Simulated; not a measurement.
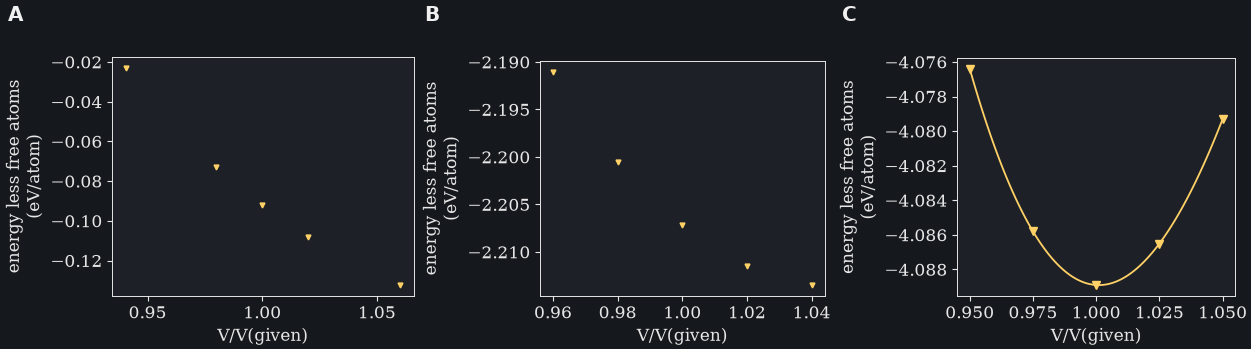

Each panel shows the energy less free atoms against V/V(given) for one of these solids: Hg, R-3m (No. 166), 23.2 Å³/atom; PbSe, Fm-3m (No. 225), 30.0 Å³/atom; Tl, Im-3m (No. 229), 29.9 Å³/atom.

Computed with an electronic-structure code: periodic Kohn-Sham DFT of a crystal at fixed atoms, scaled to the stated factor times the given cell; pressure positive in compression, energy less spherical unpolarised free atoms. Level: PBE, no spin-orbit coupling.

**Which panel belongs to which solid?**

A is Hg (energy less free atoms from −0.1323 eV/atom to −0.0228 eV/atom); B is Tl (energy less free atoms from −2.2135 eV/atom to −2.1910 eV/atom); C is PbSe (energy less free atoms from −4.0889 eV/atom to −4.0764 eV/atom, V0 30.05 Å³/atom, B0 46.7 GPa).

For Hg, limits of the calculation: no spin-orbit coupling on heavy atoms; the volumes run don't bracket the minimum of the energy, so any equilibrium value is extrapolated; shape and atomic fractions are frozen while scaling, which makes layered, chain and framework solids too stiff.

For PbSe, limits of the calculation: no spin-orbit coupling on heavy atoms; small gap, it may come from the mesh.

For Tl, limits of the calculation: no spin-orbit coupling on heavy atoms; the volumes run don't bracket the minimum of the energy, so any equilibrium value is extrapolated.

Time and hardware: 15 timed runs behind this needed 4.5 to 29 s of wall time each (median 14 s), on one thread (processor not recorded). The program was a development build.
